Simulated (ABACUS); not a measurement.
TbAs: single-point calculation at one volume of an equation of state (part 1 of 2)

- system: TbAs (Fm-3m, 2 atoms in the cell)
- method: Kohn-Sham DFT of a periodic cell, PBE, PseudoDojo NC SR 0.4.1 PBE standard, lanthanides 3+ (f in core), spin-polarised (ABACUS 3.10.1)

The structure derives from an entry of the Crystallography Open Database. It belongs to a series of runs on one base structure; here: volume scaled by 0.96.

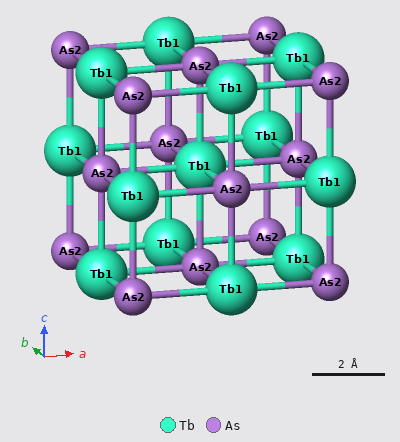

*The structure (ball-and-stick view of the cell 4 times as large as that of the calculation, set on its symmetry axes, seen slightly off an axis; atoms are numbered from 1 in the order of the input).*

The input
```
INPUT_PARAMETERS
suffix              TbAs
calculation         scf
basis_type          pw
pseudo_dir          ./
symmetry            1
dft_functional      pbe
ecutwfc             84
pseudo_rcut         10
nspin               2
nbands              17
ks_solver           dav
smearing_method     fd
smearing_sigma      0.00367493
scf_thr             1e-08
scf_nmax            100
mixing_type         broyden
mixing_beta         0.4
cal_force           1
cal_stress          1
kpar                4
```

File STRU
```
ATOMIC_SPECIES
Tb 158.9254 Tb.upf
As 74.9216 As.upf

LATTICE_CONSTANT
1.8897261246

LATTICE_VECTORS
0.0000000000 2.8726438242 2.8726438242
2.8726438242 0.0000000000 2.8726438242
2.8726438242 2.8726438242 0.0000000000

ATOMIC_POSITIONS
Direct

Tb
0.0
1
0.5000000000 0.5000000000 0.5000000000 1 1 1 mag 0

As
0.0
1
0.0000000000 0.0000000000 0.0000000000 1 1 1 mag 0
```

File KPT
```
K_POINTS
0
Gamma
8 8 8 0 0 0
```

Run on 4 threads of AMD EPYC (Zen 5), 16 GiB of memory available, shared host.

Launch command:
```bash
OMP_NUM_THREADS=1 mpirun -np 4 abacus > log
```

The program's output
```
ABACUS v3.10.1

               Atomic-orbital Based Ab-initio Computation at UStc

 ------------------------------------------------------------------------------------

 READING GENERAL INFORMATION
                           global_out_dir = OUT.TbAs/
                           global_in_card = INPUT
                               pseudo_dir = ./
                              orbital_dir =
                                    DSIZE = 4
                                    GSIZE = 1

 READING UNITCELL INFORMATION
                                    ntype = 2
                  lattice constant (Bohr) = 1.88973
              lattice constant (Angstrom) = 1

 READING ATOM TYPE 1
                               atom label = Tb
                      L=0, number of zeta = 1
                      L=1, number of zeta = 1
                      L=2, number of zeta = 1
             number of atom for this type = 1
               magnetization of element 1 = 0

 READING ATOM TYPE 2
                               atom label = As
                      L=0, number of zeta = 1
                      L=1, number of zeta = 1
                      L=2, number of zeta = 1
             number of atom for this type = 1
               magnetization of element 2 = 0
          Autoset magnetism for this atom = 1
          Autoset magnetism for this atom = 1

                        TOTAL ATOM NUMBER = 2
DIRECT COORDINATES
    atom                   x                   y                   z     mag                  vx                  vy                  vz
taud_Tb1            0.5000000000        0.5000000000        0.5000000000  1.0000        0.0000000000        0.0000000000        0.0000000000
taud_As1            0.0000000000        0.0000000000        0.0000000000  1.0000        0.0000000000        0.0000000000        0.0000000000

                          Volume (Bohr^3) = 319.943
                             Volume (A^3) = 47.4105

 Lattice vectors: (Cartesian coordinate: in unit of a_0)
                   +0            +2.87264            +2.87264
             +2.87264                  +0            +2.87264
             +2.87264            +2.87264                  +0
 Reciprocal vectors: (Cartesian coordinate: in unit of 2 pi/a_0)
            -0.174056           +0.174056           +0.174056
            +0.174056           -0.174056           +0.174056
            +0.174056           +0.174056           -0.174056
 The esolver type has been set to : ksdft_pw

                PAO radial cut off (Bohr) = 10

 Read in pseudopotential file is Tb.upf
                     pseudopotential type = NC
          exchange-correlation functional = PBE
                 nonlocal core correction = 1
                        valence electrons = 11
                                     lmax = 3
                           number of zeta = 4
                     number of projectors = 7
                           L of projector = 0
                           L of projector = 0
                           L of projector = 1
                           L of projector = 1
                           L of projector = 2
                           L of projector = 2
                           L of projector = 3
                PAO radial cut off (Bohr) = 10

 Read in pseudopotential file is As.upf
                     pseudopotential type = NC
          exchange-correlation functional = PBE
                 nonlocal core correction = 1
                        valence electrons = 15
                                     lmax = 2
                           number of zeta = 3
                     number of projectors = 6
                           L of projector = 0
                           L of projector = 0
                           L of projector = 1
                           L of projector = 1
                           L of projector = 2
                           L of projector = 2
     initial pseudo atomic orbital number = 19
 The readin total magnetization is 2

 SETUP THE ELECTRONS NUMBER
            electron number of element Tb = 11
      total electron number of element Tb = 11
            electron number of element As = 15
      total electron number of element As = 15
            AUTOSET number of electrons:  = 26
                           occupied bands = 13
                                   NBANDS = 17
                                   NLOCAL = 18

%%%%%%%%%%%%%%%%%%%%%%%%%%%%%%%%%%%%%%%%%%%%%%%%%%%%%%%%%%%%%%%%%%%%%%%%%%%%%%%%%%%%%%%%%%%%%%%%%%%%%%%%%%
 Warning: the number of valence electrons in pseudopotential > 5 for As: [Ar] 3d10 4s2 4p3
 Pseudopotentials with additional electrons can yield (more) accurate outcomes, but may be less efficient.
 If you're confident that your chosen pseudopotential is appropriate, you can safely ignore this warning.
%%%%%%%%%%%%%%%%%%%%%%%%%%%%%%%%%%%%%%%%%%%%%%%%%%%%%%%%%%%%%%%%%%%%%%%%%%%%%%%%%%%%%%%%%%%%%%%%%%%%%%%%%%

 SETUP THE PLANE WAVE BASIS
 energy cutoff for charge/potential (unit:Ry) = 336
            fft grid for charge/potential = [ 45, 45, 45 ]
                        fft grid division = [ 1, 1, 1 ]
        big fft grid for charge/potential = [ 45, 45, 45 ]
                                     nbxx = 91125
                                     nrxx = 91125

 SETUP PLANE WAVES FOR CHARGE/POTENTIAL
                    number of plane waves = 33319
                         number of sticks = 1369

 PARALLEL PW FOR CHARGE/POTENTIAL
     PROC   COLUMNS(POT)             PW
        1           1369          33319
 --------------- sum -------------------
        1           1369          33319
                            number of |g| = 337
                                  max |g| = 30.3863
                                  min |g| = 0

----------- Double Check Mixing Parameters Begin ------------
mixing_type: broyden
mixing_beta: 0.4
mixing_gg0: 1
mixing_gg0_min: 0.1
mixing_beta_mag: 1.6
mixing_gg0_mag: 0
mixing_ndim: 8
----------- Double Check Mixing Parameters End ------------

 LATTICE VECTORS: (CARTESIAN COORDINATE: IN UNIT OF A0)
                   +0            +2.87264            +2.87264
             +2.87264                  +0            +2.87264
             +2.87264            +2.87264                  +0
                       right hand lattice = 1
                                   NORM_A = 4.06253
                                   NORM_B = 4.06253
                                   NORM_C = 4.06253
                           ALPHA (DEGREE) = 60
                           BETA  (DEGREE) = 60
                           GAMMA (DEGREE) = 60

 The lattice vectors have been changed (STRU_SIMPLE.cif)

(for optimal symmetric configuration:)
                             BRAVAIS TYPE = 3
                     BRAVAIS LATTICE NAME = 03. Cubic F (face-centered)
                                    ibrav = 3
                                    IBRAV = 3
                                  BRAVAIS = FACE CENTERED CUBIC
                       LATTICE CONSTANT A = 5.74529
Original cell was already a primitive cell.
                        ROTATION MATRICES = 48
              PURE POINT GROUP OPERATIONS = 48
                   SPACE GROUP OPERATIONS = 48
                              POINT GROUP = O_h
               POINT GROUP IN SPACE GROUP = O_h

 SETUP K-POINTS
                                    nspin = 2
                   Input type of k points = Monkhorst-Pack(Gamma)
                                   nkstot = 512
                       right hand lattice = 1
(for reciprocal lattice: )
                             BRAVAIS TYPE = 2
                     BRAVAIS LATTICE NAME = 02. Cubic I (body-centered)
                                    ibrav = 2
                       right hand lattice = 1
(for k-lattice: )
                             BRAVAIS TYPE = 2
                     BRAVAIS LATTICE NAME = 02. Cubic I (body-centered)
                                    ibrav = 2
                       right hand lattice = 1
                        ROTATION MATRICES = 48
                               nkstot_ibz = 29
K-POINTS REDUCTION ACCORDING TO SYMMETRY
     IBZ    DIRECT_X    DIRECT_Y    DIRECT_Z  WEIGHT  ibz2bz
       1  0.00000000  0.00000000  0.00000000  0.0020       0
       2  0.12500000  0.12500000  0.12500000  0.0156       1
       3  0.25000000  0.25000000  0.25000000  0.0156       2
       4  0.37500000  0.37500000  0.37500000  0.0156       3
       5  0.50000000  0.50000000  0.50000000  0.0078       4
       6  0.12500000  0.12500000  0.00000000  0.0117       9
       7  0.25000000  0.25000000  0.12500000  0.0469      10
       8  0.37500000  0.37500000  0.25000000  0.0469      11
       9  0.50000000  0.50000000  0.37500000  0.0469      12
      10  0.50000000  0.37500000  0.37500000  0.0469      13
      11  0.37500000  0.25000000  0.25000000  0.0469      14
      12  0.12500000  0.12500000  0.25000000  0.0234      15
      13  0.25000000  0.25000000  0.00000000  0.0117      18
      14  0.37500000  0.37500000  0.12500000  0.0469      19
      15  0.50000000  0.50000000  0.25000000  0.0469      20
      16 -0.37500000  0.37500000  0.37500000  0.0469      21
      17  0.50000000  0.25000000  0.25000000  0.0234      22
      18  0.37500000  0.37500000  0.00000000  0.0117      27
      19  0.50000000  0.50000000  0.12500000  0.0469      28
      20 -0.25000000  0.37500000  0.37500000  0.0234      29
      21  0.50000000  0.50000000  0.00000000  0.0059      36
      22  0.37500000  0.25000000  0.12500000  0.0469      83
      23  0.50000000  0.37500000  0.25000000  0.0938      84
      24  0.50000000  0.37500000 -0.37500000  0.0469      85
      25  0.50000000  0.37500000  0.12500000  0.0469      92
      26  0.50000000  0.37500000 -0.25000000  0.0938      93
      27 -0.37500000  0.37500000  0.25000000  0.0469      94
      28 -0.12500000  0.50000000  0.37500000  0.0234     101
      29  0.50000000  0.25000000 -0.25000000  0.0117     166

                               nkstot now = 29
[... K-POINTS DIRECT COORDINATES: 29 rows ...]

           k-point number in this process = 8
       minimum distributed K point number = 7
[... stars of the k points ...]
                             nks(nspin=2) = 16
                          nkstot(nspin=2) = 58

[... K-POINTS CARTESIAN COORDINATES: 16 rows ...]

[... K-POINTS DIRECT COORDINATES: 16 rows ...]

 SETUP PLANE WAVES FOR WAVE FUNCTIONS
     energy cutoff for wavefunc (unit:Ry) = 84
              fft grid for wave functions = [ 45, 45, 45 ]
                    number of plane waves = 4909
                         number of sticks = 379

 PARALLEL PW FOR WAVE FUNCTIONS
     PROC   COLUMNS(POT)             PW
        1            379           4909
 --------------- sum -------------------
        1            379           4909

 SETUP NONLOCAL PSEUDOPOTENTIALS IN PLANE WAVE BASIS
 Tb non-local projectors:
 projector 1 L=0
 projector 2 L=0
 projector 3 L=1
 projector 4 L=1
 projector 5 L=2
 projector 6 L=2
 projector 7 L=3
 As non-local projectors:
 projector 1 L=0
 projector 2 L=0
 projector 3 L=1
 projector 4 L=1
 projector 5 L=2
 projector 6 L=2
      TOTAL NUMBER OF NONLOCAL PROJECTORS = 43

 Init Non-Local PseudoPotential table :
 Init Non-Local-Pseudopotential done.

                                     npwx = 4176

 Make real space PAO into reciprocal space.
       max mesh points in Pseudopotential = 1001
     dq(describe PAO in reciprocal space) = 0.01
                                    max q = 1104

 number of pseudo atomic orbitals for Tb is 4
WARNING: norm of atomic wavefunction # 3 of atomic type Tb is 0.999439, renormalized
WARNING: norm of atomic wavefunction # 4 of atomic type Tb is 0.999197, renormalized

 number of pseudo atomic orbitals for As is 3
WARNING: norm of atomic wavefunction # 3 of atomic type As is 0.99996, renormalized

 -------------------------------------------
 SELF-CONSISTENT
 -------------------------------------------
                                 init_chg = atomic

 PW ALGORITHM --------------- ION=   1  ELEC=   1--------------------------------
 Notice: Threshold on eigenvalues was too large.
 hsover_error=0.26 > DRHO=0.0906296
 Origin diag ethr = 0.01
 New diag ethr = 0.000348575
          total magnetism (Bohr mag/cell) = 0.0237817
       absolute magnetism (Bohr mag/cell) = 0.0364858
                        nelec for spin up = 13.0119
                      nelec for spin down = 12.9881

 Density error is 0.0916503554451
                          Error Threshold = 0.000348575199781
----------------------------------------------------------
     Energy           Rydberg                 eV
----------------------------------------------------------
 E_KohnSham     -297.6415773875      -4049.6214141786
 E_Harris       -296.2506407356      -4030.6967501544
 E_Fermi        0.8336868679         11.3428917510
----------------------------------------------------------

 PW ALGORITHM --------------- ION=   1  ELEC=   2--------------------------------
          total magnetism (Bohr mag/cell) = -0.0215703842082
       absolute magnetism (Bohr mag/cell) = 0.0228135199823
                        nelec for spin up = 12.9892148079
                      nelec for spin down = 13.0107851921

 Density error is 0.0180791971962
                          Error Threshold = 0.000352501367097
----------------------------------------------------------
     Energy           Rydberg                 eV
----------------------------------------------------------
 E_KohnSham     -297.6537366196      -4049.7868490175
 E_Harris       -297.4488624615      -4046.9993930941
 E_Fermi        0.8405326346         11.4360331852
----------------------------------------------------------

 PW ALGORITHM --------------- ION=   1  ELEC=   3--------------------------------
          total magnetism (Bohr mag/cell) = 0.00772501080111
       absolute magnetism (Bohr mag/cell) = 0.008585563207
                        nelec for spin up = 13.0038625054
                      nelec for spin down = 12.9961374946

 Density error is 0.00386601954604
                          Error Threshold = 6.95353738317e-05
```

Time and hardware: the PBE equation of state behind this (2 atoms in its input) took 11 s of wall time on 4 MPI ranks of AMD EPYC 9R45 (Zen 5). The machine was shared with other jobs.
